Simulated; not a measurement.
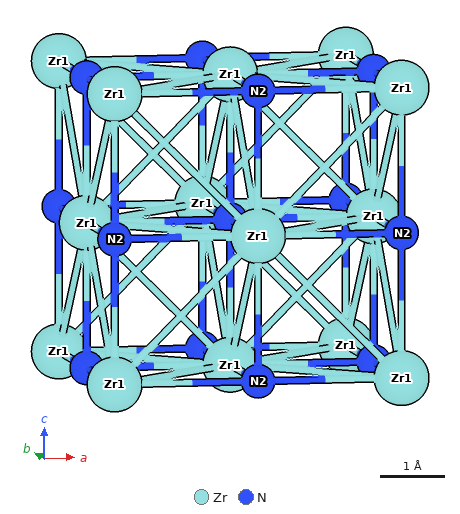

This is a symmetric starting cell of ZrN. Style: ball-and-stick. Shown: the conventional cell (4 times the calculation's cell), slightly off an axis. Lengths and directions refer to the drawn axes.

The calculation used an electronic-structure code, DFT PBEsol, scalar-relativistic, plane waves, PAW. (plane-wave cutoff 420 eV; k-point mesh 15 × 14 × 15; occupations gaussian; smearing width 0.1 eV; no spin polarisation)

The variant: The cell is strained by +1.7 % along [1 −1 1] and −4.3 % across it (volume −6.9 %) and atoms are displaced by 0.03 Å relative to the cell: N2 0.03 Å along [−1 1 −1], Zr1 0.03 Å along [1 −1 1]. No relaxation follows. The starting cell wasn't computed here and needn't be at equilibrium, so the pressure needn't be due to the change alone.

Input
```yaml
crystal:
  lattice:
    - [0.0, 2.1860309523, 2.1860309523]
    - [2.2774001523, -0.0913692, 2.2774001523]
    - [2.1860309523, 2.1860309523, 0.0]
  atoms:
    - { symbol: Zr, position: [-0.0037913231, 0.0113739694, -0.0037913231] }
    - { symbol: "N", position: [0.5037913231, 0.4886260306, 0.5037913231] }
basis:
  ecutwfc: 420
kpoints:
  mp_grid: { grid: [15, 14, 15] }
hamiltonian:
  xc: pbesol
scf:
  occupations: { method: gaussian, width: 0.1 }
output:
  forces: true
  stress: true
  eigenvalues: true
```

Run as
```bash
dft run input.yaml --threads 1 --pin off --max-ram 1331MiB --backend cpu --events-out ev --progress --plain --runs-dir out
```

> Predict the response.

Among the bonded contacts that change: Zr–Zr 3.230 → 3.092 to 3.222 Å, N–Zr 2.284 → 2.197 to 2.270 Å. The space group (tolerance 0.01 Å) goes from Fm-3m (No. 225) to R3m (No. 160). The pressure is 19.0 GPa (not all of it need come from the change, since the unchanged cell can be under pressure at this level too). The principal stresses (compression positive) are 7.2 GPa along [1 −1 1] and 24.9 GPa across it. The largest forces, 0.83 eV/Å, act on Zr1 and N2; on N2 it points along [1 −1 1]. The forces point straight back along the displacements (cosine −1.00).

Drawn alike, the variant:

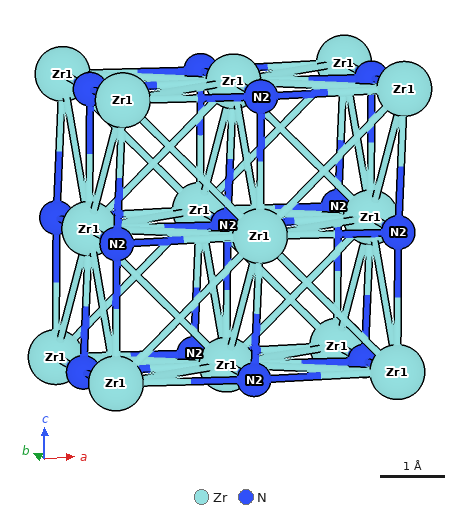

Time and hardware: the PBEsol single point behind this (2 atoms in its input) took 9.2 s of wall time on one thread (processor not recorded). The program was a development build.
